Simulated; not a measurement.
# Run report: C₆H, single-point calculation

System: C₆H (slab, 14 atoms in the cell).
Method: DFT PBE, scalar-relativistic, plane waves, PAW, PAW set soft_1, no spin polarisation.

The structure derives from a Materials Project entry.

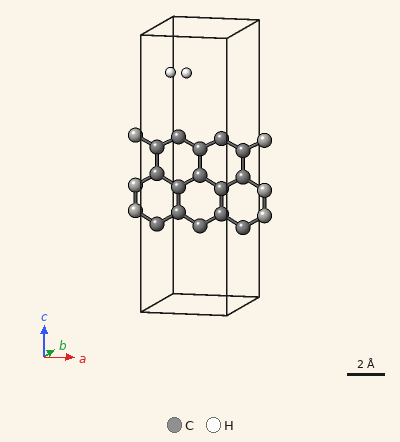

*The structure (ball-and-stick view of the cell of the calculation, with the vacuum cut short, seen slightly off an axis; neighbours outside the cell are drawn fainter). An atom can appear more than once, as a periodic image.*

### Input
```yaml
crystal:
  lattice:
    - [4.9326910638, 0.0, 0.0]
    - [0.0, 8.5222964205, 0.0]
    - [0.0, 0.0, 22.9416055954]
  atoms:
    - { symbol: C, position: [0.0, 0.0, 0.174355713] }
    - { symbol: C, position: [0.5, 0.0, 0.174355713] }
    - { symbol: C, position: [0.25, 0.0, 0.2053898368] }
    - { symbol: C, position: [0.75, 0.0, 0.2053898368] }
    - { symbol: C, position: [0.25, 0.0, 0.2674580844] }
    - { symbol: C, position: [0.75, 0.0, 0.2674580844] }
    - { symbol: C, position: [0.0, 0.0, 0.2977124344] }
    - { symbol: C, position: [0.5, 0.0, 0.2977124344] }
    - { symbol: C, position: [0.0, 0.0, 0.3626190265] }
    - { symbol: C, position: [0.5, 0.0, 0.3626190265] }
    - { symbol: C, position: [0.25, 0.0, 0.3897550046] }
    - { symbol: C, position: [0.75, 0.0, 0.3897550046] }
    - { symbol: H, position: [0.1568459804, 0.0, 0.5466751463] }
    - { symbol: H, position: [0.3431540196, 0.0, 0.5466751463] }
basis:
  ecutwfc: 420
kpoints:
  mp_grid: { grid: [6, 3, 1] }
hamiltonian:
  xc: pbe
  pseudopotentials: { kind: paw, paw: { folder: soft_1 } }
scf:
  occupations: { method: gaussian, width: 0.1 }
output:
  forces: true
  eigenvalues: true
  write_density: true
  write_potential: true
  elf: true
  volumetric_format: npy
efield:
  axis: 3
  dipole_correction: true
  ramp_width: 0.04
```

Launched with:
```bash
dft run input.yaml --threads 1 --pin off --max-ram 3072MiB --backend cpu --events-out ev --progress --plain --runs-dir out
```

### The program's output
```
Engine: dft, aarch64-unknown-linux-gnu
Pseudopotentials: kind: paw
Pseudopotential: C, paw, valence charge 4, recommended cutoff 420 eV (normal), [file]
Pseudopotential: H, paw, valence charge 1, recommended cutoff 420 eV (normal), [file]
Functional definition: PBE
  parameter kappa = 0.804
  parameter beta = 0.06672455060314922
  exchange = pbe_x(kappa = kappa, mu = beta*pi^2/3)
  correlation = pbe_c(beta = beta)
Crystal: 14 atoms, lattice volume = 964.416 Å³
Basis set: ecut = 420 eV, 18909 PW (Γ), exchange–correlation on 72×120×320 points (8 copies of the dense FFT grid, shifted against one another)
Bands: 39, of which v1, the nominal top of the filled ones, is band 25 counted from 1 (24 counted from 0)
Symmetry: 4 space group operations
Space group: Pmm2 (ITA 25), of the structure as read, at distance tolerance 9.9e-5 Å
k-points: 8 of 18
Non-local potential: C, projectors of the file, l = 0: 2, l = 1: 2, l = 2: 1
Non-local potential: H, projectors of the file, l = 0: 2, l = 1: 1
PAW form: soft (Blöchl's): semilocal exchange-correlation on the pseudo side does not see the compensation charge
PAW one-centre angular grid: C, 110 points (default); XC on 64 Gauss nodes
PAW one-centre angular grid: H, 110 points (default); XC on 64 Gauss nodes
Initial wavefunctions: pseudopotential atomic-orbital guess
Functional: x = pbe(κ = 0.804, μ = 0.2195149727645171), c = pbe(β = 0.06672455060314922)
SCF iter   1: F=—  HF=-3036.384145 eV  |F-HF|=—  |Δ(HF+E_count)|=         —  Δρ=4.23e-2  dr2=1.79e1  ethr=3.10e-3  p=-0.000 e·Å  D=-2.35e-7 V/Å  ΔV_dip=0.00 eV  dr2_dipole=5.67e-1  V_vac-E_F(+/−)=8.67/8.67 eV  ⟨swp⟩=7.6  Hψ=1624  notcnv=0  defer=28
efield: sawtooth ramp at fractional position 0.8405 (placed from the atoms, in the widest stretch of the axis that holds none; the zero of the levels goes with the place), width 0.0400; the density the first Hamiltonian is built on has a dipole p = -0.000 e·Å; the dipole correction subtracts the counter field D = -2.35e-7 V/Å, which shifts the + side's vacuum level by +0.00 eV against the − side's; the planar-averaged density in the ramp window peaks in size at 7.9e-7 e/Å³
preconditioner: auto → LDOS  [insulator: Δε(μ)=0.128 eV  Ē_g=12.724 eV  σ=0.100 eV  W_gap=0.63  n_scr=78 (ndim 8)  ℏωp=7.9 eV  f_vac=0.747  D(μ)=9.89/eV (n_scr^D=32)  ε∞_Penn≈1.4  β→1.0]
SCF iter   2: F=—  HF=-3029.998592 eV  |F-HF|=—  |Δ(HF+E_count)|=    6.39e0  Δρ=1.14e-2  dr2=1.79e0  ethr=3.10e-3  p=0.153 e·Å  D=2.87e-2 V/Å  ΔV_dip=-0.66 eV  dr2_dipole=2.49e-2  V_vac-E_F(+/−)=6.44/7.10 eV  ⟨swp⟩=4.0  Hψ=843  notcnv=0  defer=56
SCF iter   3: F=—  HF=-3029.951844 eV  |F-HF|=—  |Δ(HF+E_count)|=   4.67e-2  Δρ=3.82e-3  dr2=3.97e-1  ethr=3.10e-3  p=0.082 e·Å  D=1.53e-2 V/Å  ΔV_dip=-0.35 eV  dr2_dipole=5.25e-3  V_vac-E_F(+/−)=6.59/6.94 eV  ⟨swp⟩=3.8  Hψ=636  notcnv=0  defer=52
SCF iter   4: F=—  HF=-3029.900475 eV  |F-HF|=—  |Δ(HF+E_count)|=   5.14e-2  Δρ=2.85e-3  dr2=2.35e-1  ethr=7.95e-4  p=0.093 e·Å  D=1.75e-2 V/Å  ΔV_dip=-0.40 eV  dr2_dipole=2.05e-2  V_vac-E_F(+/−)=6.14/6.54 eV  ⟨swp⟩=2.8  Hψ=432  notcnv=0  defer=51
SCF iter   5: F=—  HF=-3029.877062 eV  |F-HF|=—  |Δ(HF+E_count)|=   2.34e-2  Δρ=1.36e-3  dr2=4.37e-2  ethr=4.69e-4  p=0.091 e·Å  D=1.71e-2 V/Å  ΔV_dip=-0.39 eV  dr2_dipole=1.84e-6  V_vac-E_F(+/−)=5.97/6.37 eV  ⟨swp⟩=2.1  Hψ=326  notcnv=0  defer=51
SCF iter   6: F=—  HF=-3029.872281 eV  |F-HF|=—  |Δ(HF+E_count)|=   4.78e-3  Δρ=1.23e-3  dr2=3.69e-2  ethr=8.74e-5  p=0.092 e·Å  D=1.72e-2 V/Å  ΔV_dip=-0.39 eV  dr2_dipole=5.52e-3  V_vac-E_F(+/−)=5.87/6.26 eV  ⟨swp⟩=2.2  Hψ=487  notcnv=0  defer=52
SCF iter   7: F=—  HF=-3029.870268 eV  |F-HF|=—  |Δ(HF+E_count)|=   2.01e-3  Δρ=3.98e-4  dr2=2.03e-3  ethr=7.39e-5  p=0.091 e·Å  D=1.71e-2 V/Å  ΔV_dip=-0.39 eV  dr2_dipole=1.90e-5  V_vac-E_F(+/−)=5.88/6.27 eV  ⟨swp⟩=1.2  Hψ=341  notcnv=0  defer=52
SCF iter   8: F=—  HF=-3029.870082 eV  |F-HF|=—  |Δ(HF+E_count)|=   1.86e-4  Δρ=1.83e-4  dr2=3.19e-4  ethr=4.06e-6  p=0.092 e·Å  D=1.73e-2 V/Å  ΔV_dip=-0.40 eV  dr2_dipole=4.45e-7  V_vac-E_F(+/−)=5.90/6.30 eV  ⟨swp⟩=2.2  Hψ=430  notcnv=0  defer=52
SCF iter   9: F=—  HF=-3029.870128 eV  |F-HF|=—  |Δ(HF+E_count)|=   4.58e-5  Δρ=4.16e-5  dr2=2.74e-5  ethr=6.38e-7  p=0.092 e·Å  D=1.73e-2 V/Å  ΔV_dip=-0.40 eV  dr2_dipole=3.11e-6  V_vac-E_F(+/−)=5.91/6.31 eV  ⟨swp⟩=2.0  Hψ=444  notcnv=0  defer=52
SCF iter  10: F=—  HF=-3029.870250 eV  |F-HF|=—  |Δ(HF+E_count)|=   1.22e-4  Δρ=1.93e-5  dr2=8.46e-6  ethr=5.48e-8  p=0.092 e·Å  D=1.73e-2 V/Å  ΔV_dip=-0.40 eV  dr2_dipole=1.43e-6  V_vac-E_F(+/−)=5.91/6.31 eV  ⟨swp⟩=2.1  Hψ=452  notcnv=0  defer=52
SCF iter  11: F=—  HF=-3029.870252 eV  |F-HF|=—  |Δ(HF+E_count)|=   1.57e-6  Δρ=7.60e-6  dr2=1.43e-6  ethr=1.69e-8  p=0.092 e·Å  D=1.73e-2 V/Å  ΔV_dip=-0.40 eV  dr2_dipole=2.57e-7  V_vac-E_F(+/−)=5.91/6.31 eV  ⟨swp⟩=2.0  Hψ=447  notcnv=0  defer=52
SCF iter  12: F=—  HF=-3029.870252 eV  |F-HF|=—  |Δ(HF+E_count)|=   4.49e-7  Δρ=7.36e-6  dr2=1.87e-6  ethr=2.87e-9  p=0.092 e·Å  D=1.73e-2 V/Å  ΔV_dip=-0.40 eV  dr2_dipole=3.73e-7  V_vac-E_F(+/−)=5.91/6.31 eV  ⟨swp⟩=1.0  Hψ=258  notcnv=0  defer=52
SCF iter  13: F=—  HF=-3029.870252 eV  |F-HF|=—  |Δ(HF+E_count)|=   2.35e-7  Δρ=3.00e-6  dr2=2.72e-7  ethr=2.87e-9  p=0.092 e·Å  D=1.73e-2 V/Å  ΔV_dip=-0.40 eV  dr2_dipole=4.99e-8  V_vac-E_F(+/−)=5.91/6.31 eV  ⟨swp⟩=1.0  Hψ=258  notcnv=0  defer=52
SCF iter  14: F=-3029.870252 eV  HF=-3029.870252 eV  |F-HF|=4.34e-8  |Δ(HF+E_count)|=   5.20e-8  Δρ=8.56e-7  dr2=1.15e-8  ethr=2.00e-10  p=0.092 e·Å  D=1.73e-2 V/Å  ΔV_dip=-0.40 eV  dr2_dipole=1.29e-9  V_vac-E_F(+/−)=5.91/6.31 eV  ⟨swp⟩=32.5  Hψ=3429  notcnv=0
SCF 1 converged in 14 iterations: F = -3029.870252 eV  dr2 = 1.15e-8
  greatest PAW one-centre occupation: 0.698 electrons in one spin orbital (limit 2), on the C atom at site 10 (counted from 0), in its partial waves of l = 0
```

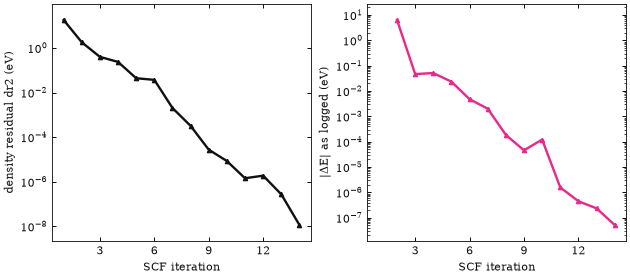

*Convergence of the self-consistent field: density residual dr2 and size of the energy change against the SCF iteration.*

The residual falls almost steadily, with no more than small rises.

```
WARN: The output density's exchange-correlation potential varies sharply where the density is thin. Do not read a vacuum level from v_tot or v_xc, or from such a field of the output density. On a cell that repeats whose density bears no net charge and no dipole along the vacuum's axis use v_es (v_loc + v_h of the components); under efield.dipole_correction with no amplitude use v_es + v_field, which holds any external_charges[].barrier, or the levels of the report's work_function block, which leave it out; under a non-zero efield.amplitude the vacuum is tilted and has no level; on a cell that repeats and bears such a dipole with no correction it is tilted too, and efield.dipole_correction with no amplitude gives each side of its ramp a level where efield: is served; in a cell that repeats whose density bears a net charge (total_charge, or a fill off its count) it is curved and has none; of a slab under crystal.periodic whose density bears no net charge use v_es, which has a level on each side, short of where the two are joined; of another it falls or rises all the way out and has none; of a slab beside external_charges read slab_vacuum_level instead, which it has where they leave it neutral. The grid or the basis barely resolves most such structure, and the values can differ between equally converged runs; as a rule a tighter scf.convergence.dr2_threshold does not remove it. Where the density itself ripples (under the LDA too) a higher basis.ecutwfc lessens it. The files hold the spikes' plane waves up to the density's cutoff. Files: v_tot_of_output_density and the like, and their columns of v_z.tsv (output.write_potential); v_xc_of_output_density and the like, and their columns of v_comp_z.tsv (output.write_potential_components). Measured: with its Gaussian average of σ = 0.25 Å subtracted twice, the exchange-correlation potential is over 0.1 eV at 2496 of the grid points where the equally averaged density (valence and model cores) is under 1e-3 e/Å³, and 1.07 eV at the most among them, at an averaged density of 9.8e-4 e/Å³. The input density's (outcome.potential() and, of a run that writes arrays, v_tot and v_xc) is over 0.1 eV, so measured, at 2546 points of its own thin density, 1.07 eV at the most. See output.write_potential in the manual, Limitations
SCF converged after 14 iterations
Free energy (F): -3029.870252 eV
Harris-Foulkes:  -3029.870252 eV  (|F-HF|=4.34e-8)
Internal energy: -3029.808202 eV  (E = F + TS)
E sigma→0 (E₀):  -3029.839227 eV
Entropy (-TS):   -0.062050 eV (-4.432 meV/atom)
Fermi energy:    -4.514936 eV
Dipole field:    D = 0.017326 V/Å  (p = 0.092340 e·Å, saw-weighted, corrected)
Work function:   Φ+ = 5.9143 eV   Φ− = 6.3117 eV
Levels:          The Fermi level and band energies are counted from a zero that moves with the ramp; work functions are not
--- Per-component energies (eV) ---
  E_band       = -615.348055
  E_kinetic    = 1059.497826
  E_local      = -15794.948203  (includes V_loc(G=0)·N_el)
  E_nonlocal   = 288.033538
  E_hartree    = 7312.626265
  E_xc         = -570.249290
  E_vxc        = -701.758990  (∫ρ·V_xc dr)
  E_paw        = -1199.996096  (= ΣΔE_a)
  E_vpaw       = -92.759714  (= ΣTr[D̂ρ^β])
  E_aug_tail   = -0.001620  (compensation charges beyond the density's cutoff)
  E_efield     = 0.000800  (sawtooth field / dipole correction)
  E_vefield    = 1.334776  (∫n·V_field dr)
  E_ewald      = 5875.228579
  E_smearing   = -0.062050  (= −TS)
  E_closure    = -0.000000  (closes the sum)
  Σ components = -3029.870252   (vs F -3029.870252, Δ=0.00e0)
--- Forces (eV/Å), atoms counted from 1 ---
  atom   1  C     -0.00365916     0.00000000     1.75487637
  atom   2  C      0.00365916     0.00000000     1.75487637
  atom   3  C      0.00000000     0.00000000    -3.30549670
  atom   4  C      0.00000000     0.00000000    -3.29988261
  atom   5  C      0.00000000     0.00000000     1.54346385
  atom   6  C      0.00000000     0.00000000     1.54825067
  atom   7  C      0.00723442     0.00000000    -0.00882998
  atom   8  C     -0.00723442     0.00000000    -0.00882998
  atom   9  C     -0.00162710     0.00000000     0.03061430
  atom  10  C      0.00162710     0.00000000     0.03061430
  atom  11  C      0.00000000     0.00000000    -0.05720846
  atom  12  C      0.00000000     0.00000000     0.02654967
  atom  13  H      3.52179169     0.00000000    -0.00454992
  atom  14  H     -3.52179169     0.00000000    -0.00454992
  max |Σ_I F_I| component: 1.02e-4 eV/Å
--- Band table (eV; the first three rows and the last of 8) ---
  k-point 0: bands = ["-23.1161", "-21.4247", "-19.0851", "-18.9582", "-18.9080", "-17.2877", "-17.0744", "-15.2956", "-15.2759", "-14.6648", "-11.5693", "-11.4146", "-11.0982", "-10.6310", "-10.3895", "-9.3960", "-9.2145", "-8.2480", "-7.7334", "-7.4133", "-6.5502", "-6.4790", "-4.9603", "-4.8223", "-4.7917", "-3.9029", "-3.8524", "-3.5059", "-2.0837", "-1.5993", "-0.5325", "-0.1602", "0.9050", "1.2473", "1.6916", "1.7625", "1.9684", "2.2263", "2.2570"]
  k-point 1: bands = ["-23.1161", "-21.4247", "-19.0851", "-18.9582", "-18.9080", "-17.2877", "-17.0744", "-15.2955", "-15.2758", "-14.6648", "-11.5693", "-11.4146", "-11.0984", "-10.6309", "-10.3895", "-9.3962", "-9.2146", "-8.2479", "-7.7335", "-7.4134", "-6.5501", "-6.4789", "-4.9602", "-4.8218", "-4.7917", "-3.9030", "-3.8514", "-3.5060", "-2.0838", "-1.5995", "-0.5411", "0.1583", "0.9533", "1.1618", "1.4513", "1.7082", "1.9773", "2.0849", "2.2286"]
  k-point 2: bands = ["-22.9948", "-21.3076", "-20.1483", "-18.9776", "-18.6398", "-17.2624", "-16.4237", "-15.8209", "-14.5816", "-13.9721", "-12.2186", "-10.9511", "-10.8926", "-10.8571", "-10.6275", "-9.6875", "-9.2503", "-8.2335", "-8.2204", "-7.6579", "-7.2645", "-6.3264", "-5.0417", "-4.7445", "-4.6152", "-4.0345", "-3.9131", "-3.5966", "-1.7602", "-0.5870", "-0.2942", "0.0050", "0.9692", "1.2831", "1.7860", "1.8199", "1.9232", "2.3047", "2.4166"]
  k-point 7: bands = ["-22.0317", "-22.0304", "-20.3810", "-20.3779", "-18.1224", "-18.1203", "-14.4651", "-14.4637", "-13.2253", "-13.2227", "-12.5725", "-12.5722", "-11.0094", "-11.0080", "-10.2933", "-10.2920", "-9.7959", "-9.7948", "-8.1883", "-8.1197", "-8.1167", "-6.0936", "-6.0914", "-4.5631", "-4.5601", "-4.4682", "-4.4644", "-1.4774", "-1.4750", "0.4611", "1.1525", "1.1587", "1.6662", "1.6782", "2.4432", "2.5560", "2.6519", "2.7203", "2.9063"]
```

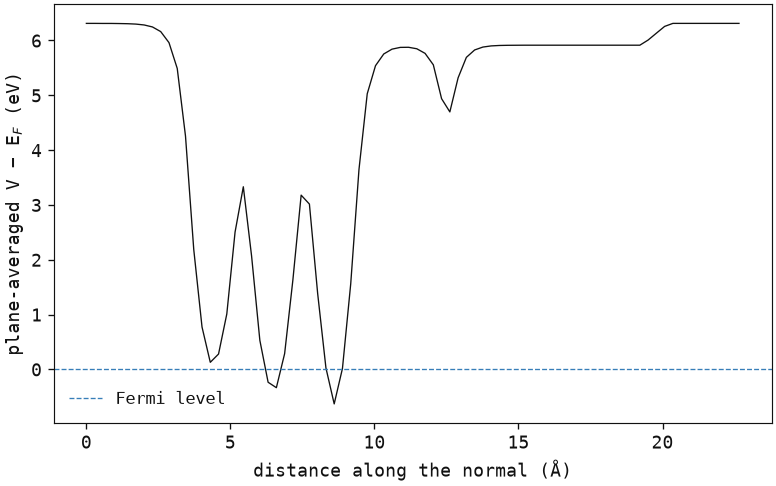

*Plane average of the electrostatic potential energy of an electron across the cell, from the Fermi level.*

The vacuum level lies 5.91 eV above the Fermi level on the upper side and 6.31 eV on the lower.

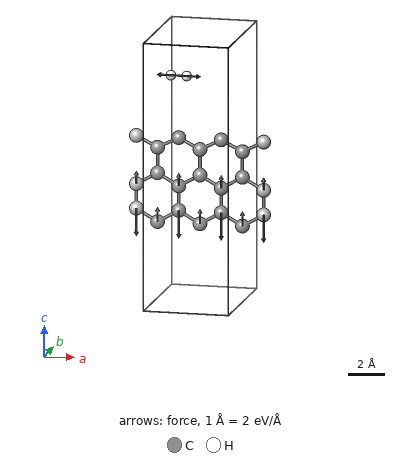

*Forces on the atoms as black arrows (ball-and-stick view of the cell of the calculation, with the vacuum cut short, seen slightly off an axis; neighbours outside the cell are drawn fainter); the smallest are left out.*

The largest act on H13, H14 (3.52 eV/Å); C3 (3.31 eV/Å); C4 (3.30 eV/Å); C1, C2 (1.75 eV/Å), among others. Atoms are counted from 1 in the order of the input and aren't labelled in the picture. The geometry is not a stationary point of this energy.

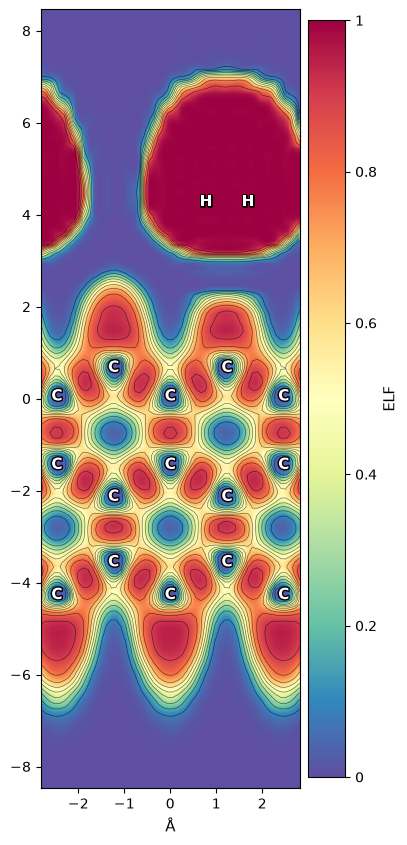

*ELF on the (010) plane of the calculation cell, a cut from vacuum to vacuum.*

Atoms in the plane: C and H. C–C (1.38 Å): the ELF peaks at about 0.95 between the atoms (a covalent bond). In a PAW calculation such maps are meaningful between the atoms, not at the nuclei.

### Results in brief

```tsv
quantity	value
outcome	converged
electrons treated	50
free energy	−3029.8703 eV
vacuum level above the Fermi level, top face	5.91 eV
vacuum level above the Fermi level, bottom face	6.31 eV
Fermi energy	−4.515 eV
gap on the k-point mesh	0.09 eV
vacuum level above the Fermi level (upper face)	5.91 eV
largest force (length of the vector)	3.522 eV/Å
hardware	1 thread of Arm Neoverse V2, 24 GiB of memory available, shared host
wall time	44 s
peak memory	0.84 GiB
```

### Notes

Warnings of the run: the exchange-correlation potential is rough where the density is thin.
